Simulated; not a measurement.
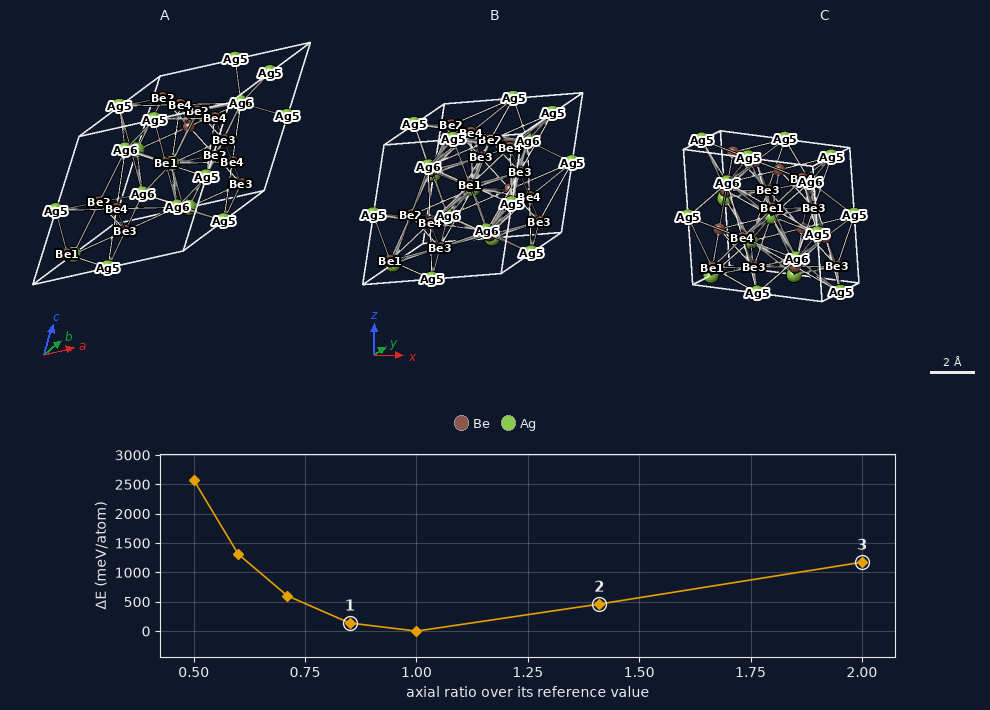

Energy scan for a crystal of Be2Ag (Fd-3m), in which the ratio of the cell's length along [111] to its lengths across, counted as 1 for the reference, is changed at fixed volume (a trigonal path), with the atoms kept at their fractional coordinates. x, y and z are the Cartesian axes of the input. The frames are shuffled; the numbered points of the plot belong to them. Style: ball-and-stick. Shown: the conventional cell (4 times the calculation's cell), slightly off an axis. Lengths and directions refer to the drawn axes.

All numbers below come from DFT PBEsol, scalar-relativistic, plane waves, PAW. Set-up: plane-wave cutoff 420 eV; k-point mesh 14 × 14 × 14; occupations gaussian; smearing width 0.15 eV; no spin polarisation. Energies (free energies at the smearing named) are counted from the relaxed crystal.

> Which frame belongs to which numbered point?

Point 1 is frame C (the relative ratio 0.85, 138 meV/atom); 2 is frame B (the relative ratio 1.41, 460 meV/atom); 3 is frame A (the relative ratio 2.00, 1173 meV/atom). The lowest computed point lies at the relative ratio 1.00 (0 meV/atom). At the ends of the scan the energy is 2572 meV/atom (0.50) and 1173 meV/atom (2.00). The distortion takes the space group from Fd-3m to R-3m. At the relative ratio 2.00 the cell of the drawing goes a 6.340 → 7.117 Å, b 6.340 → 7.117 Å, c 6.340 → 7.117 Å, α 90.0° → 60.0°, β 90.0° → 60.0°, γ 90.0° → 60.0°.

Cost: 7 of the runs behind this (PBEsol single point; inputs of 6 atoms) needed 7.4 to 28 s of wall time each (median 22 s), on one thread of Arm Neoverse V2. Launch command: `dft run input.yaml --threads 1 --pin off --max-ram 2560MiB --backend cpu --events-out ev --progress --plain --runs-dir out`. The hosts were shared, so the times are rough. The program was a development build.
